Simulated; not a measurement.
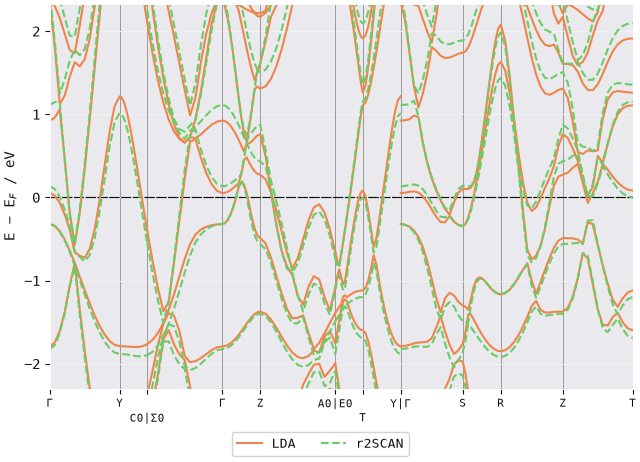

Band structures of TiMo, space group Cmmm (No. 65), 2 atoms in the cell, by two methods on the same cell. Each is counted from its own Fermi level.

### How do the methods compare?

Both give a metal. The 6 bands that come within 1 eV of the Fermi level differ by 0.12 eV on average and by 0.30 eV at most (between Y and C0).

Settings. LDA: DFT LDA, scalar-relativistic, plane waves, PAW, no spin polarisation, 20×20×14 k mesh, 420 eV cutoff, Gaussian smearing of 0.1 eV. r2SCAN: DFT r2SCAN, scalar-relativistic, plane waves, PAW, no spin polarisation, 20×20×14 k mesh, 500 eV cutoff, Gaussian smearing of 0.1 eV.

Time and hardware: of two timed runs behind this, the shorter took 64 s of wall time and the longer 1.8 min, on one thread of Intel Xeon at 2.7 GHz. Shared hosts; development build.
